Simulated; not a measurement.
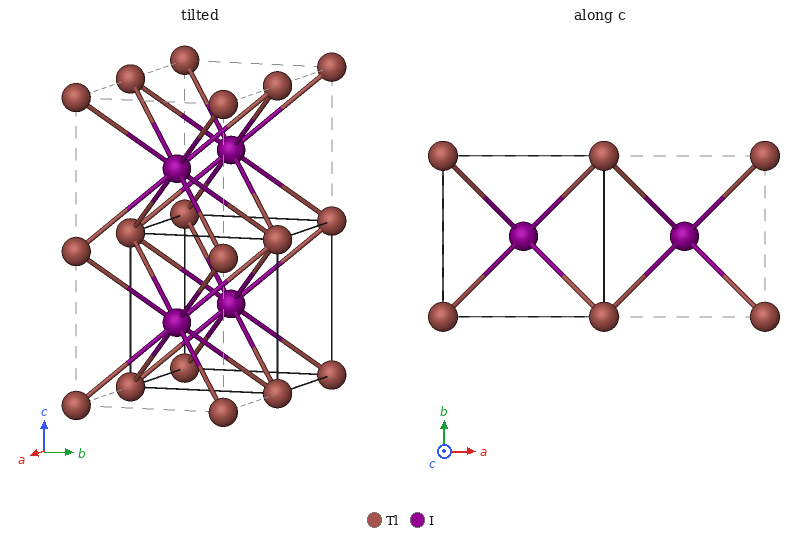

An orthographic ball-and-stick view of the structure, slightly off an axis and along the c axis. 2×1×2 cells are drawn; the solid outline is the unit cell. Cell: a = 4.198 Å, b = 4.198 Å, c = 4.156 Å, α = 90.00°, β = 90.00°, γ = 90.00°.

Describe the arrangement of the atoms.

- The solid is TlI.
- Strictly the space group is P4/mmm (No. 123, within 0.01 Å). It is a distorted form of a primitive cubic structure, space group Pm-3m (No. 221) within 0.25 Å: caesium chloride (CsCl, B2) type.
- With Z = 1, the cell contains 1 Tl, 1 I.
- Tl is linked to eight I in a cubic arrangement at about 3.6 Å. Each I atom has eight Tl in a cubic arrangement at about 3.6 Å around it.
- The bonds build a three-dimensional framework.

Origin of the cell: a structure as deposited in the Crystallography Open Database. The cell was then strained or its atoms displaced on purpose. It was run through an electronic-structure code as a DFT input.

Run time: the run behind this (2 atoms in its input) took 6.3 s on one thread of Arm Neoverse V2, with a peak memory of 0.47 GiB. The host was shared, so the time is rough. The program was a development build.
